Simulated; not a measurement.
Geometry relaxation, with input and output: Al₃GaN₄

Al₃GaN₄ (Pm, 16 atoms in the cell), computed with DFT r2SCAN, scalar-relativistic, plane waves, PAW, no spin polarisation.

The structure derives from a Materials Project entry. It belongs to a series of runs on one base structure; here: 0 of 6 Al sites taken by In, cell and atoms relaxed. Figures and captions count atoms from 1; the log counts them from 0 in places.

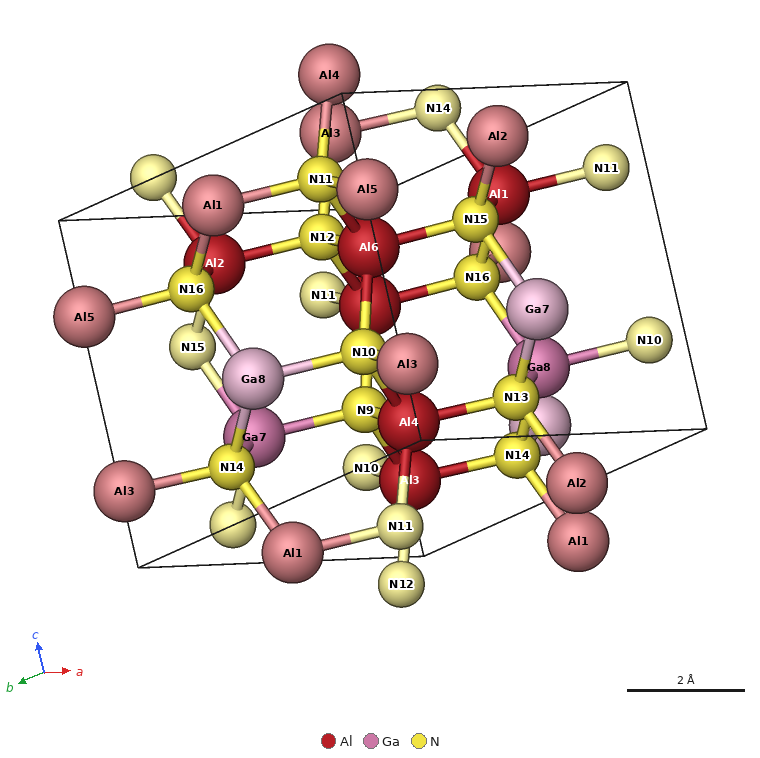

Figure 1. The input geometry (ball-and-stick view of the cell of the calculation, seen at an oblique angle; neighbours outside the cell are drawn fainter; atoms are numbered from 1 in the order of the input). An atom can appear more than once, as a periodic image.

Summary:

| quantity | value |
| --- | --- |
| outcome | converged |
| space group (tolerance 0.01 Å) | Pm (6) |
| electrons treated | 84 |
| free energy | −13923.6209 eV |
| Fermi energy | 9.638 eV |
| gap on the k-point mesh | 4.15 eV |
| pressure | 0.01 GPa |
| final volume | 170.36 Å³ |
| largest force (length of the vector) at the end | 0.004 eV/Å |
| final cell | a = 5.929 Å, b = 5.929 Å, c = 6.248 Å, α = 105.26°, β = 105.31°, γ = 116.38° |
| hardware | 2 threads of Oxide Virtual Turin-like (Zen 5), 32 GiB of memory available, shared host |
| wall time | 3.3 min (CPU time 6.4 min) |
| peak memory | 1.8 GiB |

The input:
```yaml
crystal:
  lattice:
    - [-5.0380821994, 3.124948827, -6.09626e-05]
    - [5.0380821994, 3.124948827, 6.09626e-05]
    - [0.0032907426, -3.124948827, -5.4103929806]
  atoms:
    - { symbol: Al, position: [0.9162616318, 0.4164832938, 0.8327449256] }
    - { symbol: Al, position: [0.4162616318, 0.9164832938, 0.8327449256] }
    - { symbol: Al, position: [0.8322148462, 0.8328832167, 0.1650980629] }
    - { symbol: Al, position: [0.3322148462, 0.3328832167, 0.1650980629] }
    - { symbol: Al, position: [0.8336756052, 0.8346799308, 0.6683555359] }
    - { symbol: Al, position: [0.3336756052, 0.3346799308, 0.6683555359] }
    - { symbol: Ga, position: [0.417150424, 0.9166451115, 0.3337955355] }
    - { symbol: Ga, position: [0.917150424, 0.4166451115, 0.3337955355] }
    - { symbol: "N", position: [0.6114880043, 0.722194983, 0.3336829873] }
    - { symbol: "N", position: [0.1114880043, 0.222194983, 0.3336829873] }
    - { symbol: "N", position: [0.1050960595, 0.2277716491, 0.8328677086] }
    - { symbol: "N", position: [0.6050960595, 0.7277716491, 0.8328677086] }
    - { symbol: "N", position: [0.5169526971, 0.1423662966, 0.1593189938] }
    - { symbol: "N", position: [0.0169526971, 0.6423662966, 0.1593189938] }
    - { symbol: "N", position: [0.525360732, 0.1487745184, 0.6741352504] }
    - { symbol: "N", position: [0.025360732, 0.6487745184, 0.6741352504] }
basis:
  ecutwfc: 500
kpoints:
  mp_grid: { grid: [8, 8, 8] }
hamiltonian:
  xc: r2scan
scf:
  occupations: { method: gaussian, width: 0.01 }
output:
  forces: true
  stress: true
  eigenvalues: true
relax:
  adjacent_minimum: "off"
  f_tol: 0.015
  max_steps: 60
  cell: { stress_tol: 0.15 }
```

Launched with:
```bash
dft run input.yaml --threads 2 --pin off --max-ram 5120MiB --backend cpu --events-out ev --progress --plain --runs-dir out
```

Output:
```
Engine: dft, x86_64-unknown-linux-gnu
Pseudopotentials: kind: paw
Pseudopotential: Al, paw, valence charge 3, recommended cutoff 500 eV (meta_gga), Al.paw
Pseudopotential: Ga, paw, valence charge 13, recommended cutoff 500 eV (meta_gga), Ga.paw
Pseudopotential: N, paw, valence charge 5, recommended cutoff 500 eV (meta_gga), N.paw
Functional definition: r2SCAN
  parameter k0 = 0.174
  parameter k1 = 0.065
  parameter a1 = 4.9479
  exchange = r2scan_x(k0 = k0, k1 = k1, a1 = a1)
  correlation = r2scan_c
Crystal: 16 atoms, lattice volume = 170.360 Å³
Basis set: ecut = 500 eV, 4335 PW (Γ), exchange–correlation on 180×180×192 points (64 copies of the dense FFT grid, shifted against one another)
Bands: 58, of which v1, the nominal top of the filled ones, is band 42 counted from 1 (41 counted from 0)
Symmetry: 4 space group operations
Space group: Pm (ITA 6), of the structure as read, at distance tolerance 5.5e-5 Å
k-points: 150 of 512 (time reversal used)
Non-local potential: Al, projectors of the file, l = 0: 2, l = 1: 2, l = 2: 1
Non-local potential: Ga, projectors of the file, l = 0: 2, l = 1: 2, l = 2: 3, l = 3: 1
Non-local potential: N, projectors of the file, l = 0: 2, l = 1: 2, l = 2: 1
PAW form: soft (Blöchl's): semilocal exchange-correlation on the pseudo side does not see the compensation charge
PAW frozen core: Al, regenerated for the run's functional (the file was generated under x = pbe(κ = 0.804, μ = 0.2195149727645171), c = pbe(β = 0.06672455060314922))
PAW frozen core: Ga, regenerated for the run's functional (the file was generated under x = pbe(κ = 0.804, μ = 0.2195149727645171), c = pbe(β = 0.06672455060314922))
PAW frozen core: N, regenerated for the run's functional (the file was generated under x = pbe(κ = 0.804, μ = 0.2195149727645171), c = pbe(β = 0.06672455060314922))
PAW one-centre angular grid: Al, 302 points (default); XC on 160 Gauss nodes
PAW one-centre angular grid: Ga, 590 points (default); XC on 160 Gauss nodes
PAW one-centre angular grid: N, 302 points (default); XC on 160 Gauss nodes
Initial density: superposition of atomic densities (neutral atoms: chi_scale 0, normalization atom), corrected by the library's trained network
Initial wavefunctions: pseudopotential atomic-orbital guess
Functional: x = r2scan, c = r2scan; τ floored in thin density (d = 2e-4 eV/Å³)
SCF iter   1: F=—  HF=-13923.138828 eV  |F-HF|=—  |Δ(HF+E_count)|=         —  Δρ=8.39e-3  dr2=8.81e-2  dr2_τ=1.12e0  ethr=1.77e-3  ⟨swp⟩=6.5  Hψ=38771  notcnv=0  defer=582
preconditioner: auto → Resta (q_TF=auto, 2.425 Å⁻¹)  ε∞=3.7  [insulator: Δε(μ)=4.062 eV  Ē_g=15.853 eV  σ=0.010 eV  W_gap=1.00  n_scr=44 (ndim 8)  ℏωp=26.1 eV  f_vac=0.000  D(μ)=0.00/eV (n_scr^D=0)  ε∞_Penn≈3.7]
SCF iter   2: F=—  HF=-13923.627059 eV  |F-HF|=—  |Δ(HF+E_count)|=   4.88e-1  Δρ=5.15e-3  dr2=3.60e-2  dr2_τ=6.93e-4  ethr=1.05e-4  ⟨swp⟩=3.0  Hψ=18422  notcnv=0  defer=1364
SCF iter   3: F=—  HF=-13923.622282 eV  |F-HF|=—  |Δ(HF+E_count)|=   4.78e-3  Δρ=2.58e-3  dr2=5.54e-3  dr2_τ=5.82e-4  ethr=4.29e-5  ⟨swp⟩=2.0  Hψ=13550  notcnv=0  defer=1364
SCF iter   4: F=—  HF=-13923.620867 eV  |F-HF|=—  |Δ(HF+E_count)|=   1.42e-3  Δρ=3.47e-4  dr2=1.62e-4  dr2_τ=6.85e-5  ethr=6.60e-6  ⟨swp⟩=2.0  Hψ=14448  notcnv=0  defer=1364
SCF iter   5: F=—  HF=-13923.620893 eV  |F-HF|=—  |Δ(HF+E_count)|=   2.69e-5  Δρ=1.30e-4  dr2=2.43e-5  dr2_τ=2.10e-6  ethr=1.93e-7  ⟨swp⟩=2.7  Hψ=14244  notcnv=0  defer=1364
SCF iter   6: F=—  HF=-13923.620867 eV  |F-HF|=—  |Δ(HF+E_count)|=   2.65e-5  Δρ=6.16e-5  dr2=6.56e-6  dr2_τ=1.18e-6  ethr=2.90e-8  ⟨swp⟩=2.0  Hψ=13600  notcnv=0  defer=1364
SCF iter   7: F=—  HF=-13923.620866 eV  |F-HF|=—  |Δ(HF+E_count)|=   1.35e-6  Δρ=1.20e-5  dr2=2.09e-7  dr2_τ=1.65e-8  ethr=7.80e-9  ⟨swp⟩=2.0  Hψ=12834  notcnv=0  defer=1364
SCF iter   8: F=-13923.620866 eV  HF=-13923.620866 eV  |F-HF|=2.12e-9  |Δ(HF+E_count)|=   5.35e-8  Δρ=3.61e-6  dr2=2.01e-8  dr2_τ=1.86e-9  ethr=1.19e-10  ⟨swp⟩=13.2  Hψ=41672  notcnv=0
SCF 1 converged in 8 iterations: F = -13923.620866 eV  dr2 = 2.01e-8
  greatest PAW one-centre occupation: 0.995 electrons in one spin orbital (limit 2), on the Ga atom at site 7 (counted from 0), in its partial waves of l = 2
relax step   1: F+E_penalty+E_count = -13923.62086565 eV  Δ(F+E_penalty+E_count) = +0.000e0 eV  max|allowed force component| = 3.184e-3 eV/Å  Δτ_max = 0.0000 Å  P = +0.008 GPa  Ω = 170.360 Å³  (8 SCF iters, dr2 threshold 1.00e-7 eV, accepted)
Initial density: handed on by an earlier stage of this run
Initial wavefunctions: pseudopotential atomic-orbital guess (no wavefunctions were taken with the density)
iter 1 solved again at ethr=3.28e-8 eV; its pass at ethr=3.10e-3 eV (dr2=2.76e-5 eV) is discarded
SCF iter   1: F=—  HF=-13923.620897 eV  |F-HF|=—  |Δ(HF+E_count)|=         —  Δρ=3.59e-6  dr2=2.03e-8  dr2_τ=1.92e-9  ethr=3.28e-8  ⟨swp⟩=5.6  Hψ=65368  notcnv=0
preconditioner: auto → Resta (q_TF=auto, 2.425 Å⁻¹)  ε∞=3.7  [insulator: Δε(μ)=4.146 eV  Ē_g=15.747 eV  σ=0.010 eV  W_gap=1.00  n_scr=44 (ndim 8)  ℏωp=26.1 eV  f_vac=0.000  D(μ)=0.00/eV (n_scr^D=0)  ε∞_Penn≈3.7]
SCF iter   2: F=—  HF=-13923.620866 eV  |F-HF|=—  |Δ(HF+E_count)|=   3.14e-5  Δρ=1.88e-6  dr2=5.69e-9  dr2_τ=3.41e-10  ethr=2.41e-11  ⟨swp⟩=2.0  Hψ=14866  notcnv=0
SCF iter   3: F=-13923.620866 eV  HF=-13923.620866 eV  |F-HF|=1.62e-10  |Δ(HF+E_count)|=   1.81e-9  Δρ=7.91e-7  dr2=1.30e-9  dr2_τ=1.64e-10  ethr=1.71e-12  ⟨swp⟩=3.4  Hψ=31983  notcnv=0
SCF 2 converged in 3 iterations: F = -13923.620866 eV  dr2 = 1.30e-9
relax step   2: F+E_penalty+E_count = -13923.62086565 eV  Δ(F+E_penalty+E_count) = -5.290e-9 eV  max|allowed force component| = 3.197e-3 eV/Å  Δτ_max = 0.0000 Å  P = +0.008 GPa  Ω = 170.360 Å³  stress off target by 2.10e-2 GPa  SCF on the basis re-selected at this cell (its energy is not comparable with the rows above)  (3 SCF iters)
```

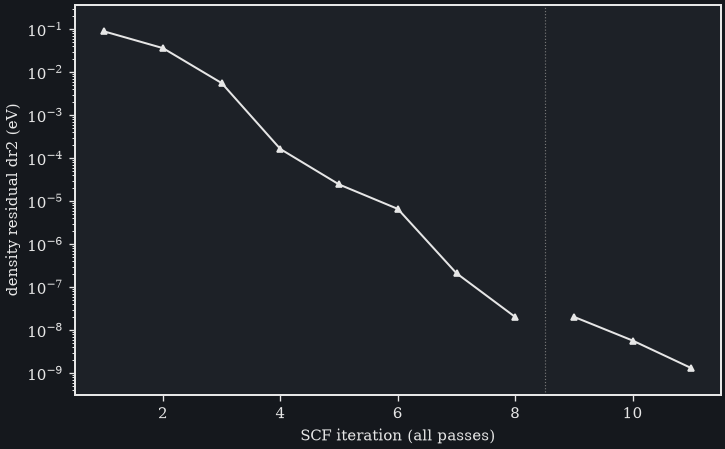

Figure 2. Convergence of the self-consistent field: density residual dr2 against the SCF iteration. The dotted lines part the SCF passes of the relaxation: geometry steps, rejected trials and re-solves on a re-selected basis. The passes take 8 and 3 iterations.

```
basis re-selected at this cell: Δ(F+E_penalty+E_count) = -5.290e-9 eV, ΔP = +0.000 GPa vs the last step (what re-selecting the basis moved, of the pressure what is left beyond the Pulay correction that the steps carried, after the strain that the cell walked since its last selection, with what the two solves' SCF thresholds leave and, on support functions, any second-order correction that the steps lacked; it is no measure of the basis error at this ecutwfc). This SCF's stress stands 2.10e-2 GPa from its target on what of the cell is left free (relax.cell.stress_tol is 1.50e-1 GPa) and its largest allowed force component is 3.20e-3 eV/Å (relax.f_tol is 1.50e-2 eV/Å): within both
SCF converged after 3 iterations
Free energy (F): -13923.620866 eV
Harris-Foulkes:  -13923.620866 eV  (|F-HF|=1.62e-10)
Internal energy: -13923.620866 eV  (E = F + TS)
E sigma→0 (E₀):  -13923.620866 eV
Fermi energy:    9.637879 eV
--- Per-component energies (eV) ---
  E_band       = 13.833962
  E_kinetic    = 1458.132339
  E_local      = -6340.887324  (includes V_loc(G=0)·N_el)
  E_nonlocal   = 1278.682264
  E_hartree    = 2806.310168
  E_xc         = -836.957177
  E_vxc        = -1002.654338  (∫ρ·V_xc dr)
  E_paw        = -7889.597643  (= ΣΔE_a)
  E_vpaw       = -1046.144306  (= ΣTr[D̂ρ^β])
  E_aug_tail   = 0.000053  (compensation charges beyond the density's cutoff)
  E_vtau       = 54.085821  (kinetic-family band-sum trace: ∫τ·v_τ [+ j·A + Jᵃ·Aᵃ] dr)
  E_ewald      = -4397.400241
  E_core_change = -1.903305  (= ΣΔE_core)
  E_smearing   = -0.000000  (= −TS)
  E_closure    = -0.000000  (closes the sum)
  Σ components = -13923.620866   (vs F -13923.620866, Δ=0.00e0)
--- Forces (eV/Å), atoms counted from 1 ---
  atom   1  Al     0.00317561     0.00000000     0.00237258
  atom   2  Al     0.00317561     0.00000000     0.00237258
  atom   3  Al     0.00119248     0.00000000     0.00263223
  atom   4  Al     0.00119248     0.00000000     0.00263223
  atom   5  Al     0.00057040     0.00000000    -0.00212885
  atom   6  Al     0.00057040     0.00000000    -0.00212885
  atom   7  Ga     0.00010778     0.00000000    -0.00058442
  atom   8  Ga     0.00010778     0.00000000    -0.00058442
  atom   9  N     -0.00158733    -0.00000000     0.00009198
  atom  10  N     -0.00158733    -0.00000000     0.00009198
  atom  11  N     -0.00230326    -0.00000000    -0.00090588
  atom  12  N     -0.00230326    -0.00000000    -0.00090588
  atom  13  N     -0.00124404    -0.00000000    -0.00041575
  atom  14  N     -0.00124404    -0.00000000    -0.00041575
  atom  15  N     -0.00008327    -0.00000000    -0.00107153
  atom  16  N     -0.00008327    -0.00000000    -0.00107153
  max |Σ_I F_I| component: 3.43e-4 eV/Å
--- Stress (GPa, compression-positive) ---
        0.019801       0.000000      -0.004500
        0.000000       0.000702       0.000000
       -0.004459       0.000000       0.003947
  P = ⅓ Tr σ = 0.0082 GPa (0.082 kbar)
--- Band table (eV; the first three rows and the last of 150) ---
  k-point 0: bands = ["-8.5920", "-7.2850", "-7.1445", "-7.1053", "-6.8262", "-6.6508", "-6.2754", "-6.2001", "-5.6861", "-5.6145", "-5.5825", "-5.5365", "-5.4982", "-5.1850", "-5.0416", "-4.9971", "-4.7247", "-4.5011", "1.0963", "1.1927", "1.8070", "1.8547", "1.8628", "2.0126", "3.1375", "3.9842", "5.2904", "5.6817", "5.8951", "5.9027", "5.9156", "5.9520", "6.0028", "6.0949", "6.1393", "6.3764", "6.6073", "6.6524", "6.8041", "7.4734", "7.5580", "7.5647", "11.7111", "12.9745", "13.3963", "13.4411", "13.4799", "13.8049", "14.1742", "14.3998", "16.0330", "16.1654", "17.4135", "17.4952", "17.9920", "18.4405", "18.7990", "18.9219"]
  k-point 1: bands = ["-8.5453", "-7.2847", "-7.2218", "-7.0640", "-6.8316", "-6.6526", "-6.3148", "-6.2039", "-5.6862", "-5.6132", "-5.5829", "-5.5381", "-5.4983", "-5.1864", "-5.0386", "-5.0263", "-4.7086", "-4.5083", "1.1734", "1.2602", "1.8888", "1.9355", "1.9948", "2.0827", "3.2587", "3.7644", "5.3313", "5.5856", "5.6022", "5.6355", "5.7082", "5.8927", "6.1750", "6.2173", "6.2330", "6.4114", "6.5126", "6.5516", "6.8168", "7.2098", "7.5336", "7.5456", "11.9722", "13.1606", "13.5672", "13.6121", "13.6656", "13.9177", "14.2678", "14.5923", "16.0256", "16.2790", "17.4872", "17.5790", "18.0033", "18.3333", "18.6494", "19.0233"]
  k-point 2: bands = ["-8.4097", "-7.3854", "-7.2840", "-7.0180", "-6.8445", "-6.6568", "-6.3996", "-6.2129", "-5.6864", "-5.6102", "-5.5847", "-5.5415", "-5.4983", "-5.1897", "-5.0672", "-5.0316", "-4.7002", "-4.5255", "1.3808", "1.4511", "2.1130", "2.1340", "2.2730", "2.4009", "3.2123", "3.7147", "5.1187", "5.1221", "5.1747", "5.1906", "5.4502", "5.7643", "6.2830", "6.3006", "6.3107", "6.3308", "6.3860", "6.6042", "6.6224", "6.8690", "7.4564", "7.4897", "12.5841", "13.6247", "14.0085", "14.0521", "14.1296", "14.1531", "14.5633", "15.0633", "16.0195", "16.5495", "17.5799", "17.6616", "17.8754", "17.8948", "18.2147", "18.5842"]
  k-point 149: bands = ["-7.6174", "-7.3576", "-7.3497", "-7.1311", "-7.0300", "-6.9756", "-6.7008", "-6.2196", "-5.6875", "-5.6071", "-5.5877", "-5.5482", "-5.4998", "-5.3472", "-5.2450", "-5.2334", "-4.7176", "-4.4897", "2.4747", "2.7819", "2.8882", "3.0612", "3.3278", "3.4198", "3.6198", "3.6998", "3.7544", "3.9015", "4.3570", "4.6468", "5.6340", "5.6938", "5.7232", "5.7915", "5.8671", "6.0009", "6.0500", "6.1128", "6.3232", "6.3760", "6.3973", "6.8400", "13.9248", "13.9426", "14.1588", "14.4382", "14.6605", "14.7904", "15.9556", "16.0765", "16.3896", "16.5345", "17.0978", "17.5165", "17.5858", "17.7397", "18.0143", "18.2445"]
--- Relaxed structure (1 steps of the walk, 1 accepted, 1 SCFs on fresh bases) ---
  F+E_penalty+E_count = -13923.62086565 eV   max|allowed force component| = 3.197e-3 eV/Å   (the final SCF, on the basis selected at the relaxed cell)
  cell:  # Å, volume = 170.3597 Å³
    - [-5.0380821994, 3.124948827, -6.09626e-5]
    - [5.0380821994, 3.124948827, 6.09626e-5]
    - [0.0032907426, -3.124948827, -5.4103929806]
  atoms:
    - { symbol: Al, position: [0.9162616318000001, 0.41648329380000004, 0.8327449256000001] }
    - { symbol: Al, position: [0.41626163180000014, 0.9164832938000002, 0.8327449256000001] }
    - { symbol: Al, position: [0.8322148461999999, 0.8328832167, 0.16509806290000004] }
    - { symbol: Al, position: [0.3322148462, 0.3328832167, 0.16509806290000004] }
    - { symbol: Al, position: [0.83367560515, 0.8346799307500002, 0.6683555359] }
    - { symbol: Al, position: [0.33367560514999994, 0.3346799307500001, 0.6683555359] }
    - { symbol: Ga, position: [0.4171504240000001, 0.9166451115000002, 0.3337955355] }
    - { symbol: Ga, position: [0.9171504240000002, 0.41664511150000016, 0.3337955355] }
    - { symbol: N, position: [0.6114880043, 0.7221949830000002, 0.3336829873] }
    - { symbol: N, position: [0.11148800429999996, 0.22219498299999998, 0.3336829873] }
    - { symbol: N, position: [0.1050960595, 0.2277716491, 0.8328677086000001] }
    - { symbol: N, position: [0.6050960595000001, 0.7277716491000001, 0.8328677086000001] }
    - { symbol: N, position: [0.5169526971500001, 0.14236629665000008, 0.1593189938] }
    - { symbol: N, position: [0.01695269715000007, 0.6423662966500001, 0.15931899380000003] }
    - { symbol: N, position: [0.5253607320000001, 0.14877451840000003, 0.6741352504] }
    - { symbol: N, position: [0.025360731999999997, 0.6487745184, 0.6741352504] }
```

Trajectory as extended XYZ (Å, eV, eV/Å), 2 frames, from step=1 to step=2:
```
16
Lattice="-5.0381 3.1249 -0.0001 5.0381 3.1249 0.0001 0.0033 -3.1249 -5.4104" Properties=species:S:1:pos:R:3:forces:R:3 step=1 energy=-13923.62087 pressure_GPa=0.01
Al   -2.5152    1.5625   -4.5055    0.0032   0.0000   0.0024
Al    2.5229    1.5625   -4.5054    0.0032   0.0000   0.0024
Al    0.0039    4.6874   -0.8932    0.0012   0.0000   0.0027
Al    0.0039    1.5625   -0.8932    0.0012   0.0000   0.0027
Al    0.0073    3.1249   -3.6161    0.0006   0.0000  -0.0021
Al    0.0073    0.0000   -3.6161    0.0006   0.0000  -0.0021
Ga    2.5176    3.1249   -1.8059    0.0001   0.0000  -0.0006
Ga   -2.5205    3.1249   -1.8060    0.0001   0.0000  -0.0006
N     0.5588    3.1249   -1.8053   -0.0016   0.0000   0.0001
N     0.5588    0.0000   -1.8053   -0.0016   0.0000   0.0001
N     0.6208   -1.5625   -4.5061   -0.0023   0.0000  -0.0009
N     0.6208    1.5625   -4.5061   -0.0023   0.0000  -0.0009
N    -1.8867    1.5625   -0.8620   -0.0012   0.0000  -0.0004
N     3.1514    1.5625   -0.8619   -0.0012   0.0000  -0.0004
N    -1.8951    0.0000   -3.6474   -0.0001   0.0000  -0.0011
N     3.1430    0.0000   -3.6473   -0.0001   0.0000  -0.0011
16
Lattice="-5.0381 3.1249 -0.0001 5.0381 3.1249 0.0001 0.0033 -3.1249 -5.4104" Properties=species:S:1:pos:R:3:forces:R:3 step=2 energy=-13923.62087 pressure_GPa=0.01
Al   -2.5152    1.5625   -4.5055    0.0032   0.0000   0.0024
Al    2.5229    1.5625   -4.5054    0.0032   0.0000   0.0024
Al    0.0039    4.6874   -0.8932    0.0012   0.0000   0.0026
Al    0.0039    1.5625   -0.8932    0.0012   0.0000   0.0026
Al    0.0073    3.1249   -3.6161    0.0006   0.0000  -0.0021
Al    0.0073    0.0000   -3.6161    0.0006   0.0000  -0.0021
Ga    2.5176    3.1249   -1.8059    0.0001   0.0000  -0.0006
Ga   -2.5205    3.1249   -1.8060    0.0001   0.0000  -0.0006
N     0.5588    3.1249   -1.8053   -0.0016   0.0000   0.0001
N     0.5588    0.0000   -1.8053   -0.0016   0.0000   0.0001
N     0.6208   -1.5625   -4.5061   -0.0023   0.0000  -0.0009
N     0.6208    1.5625   -4.5061   -0.0023   0.0000  -0.0009
N    -1.8867    1.5625   -0.8620   -0.0012   0.0000  -0.0004
N     3.1514    1.5625   -0.8619   -0.0012   0.0000  -0.0004
N    -1.8951    0.0000   -3.6474   -0.0001   0.0000  -0.0011
N     3.1430    0.0000   -3.6473   -0.0001   0.0000  -0.0011
```

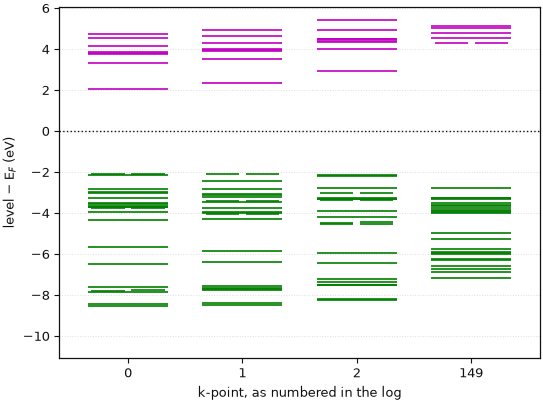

Figure 3. Kohn–Sham levels near the Fermi level (dotted) at the few k-points that the log prints; levels within 0.02 eV of each other stand side by side. Among these points the highest filled and lowest empty levels are 4.15 eV apart, which is the gap on the mesh.
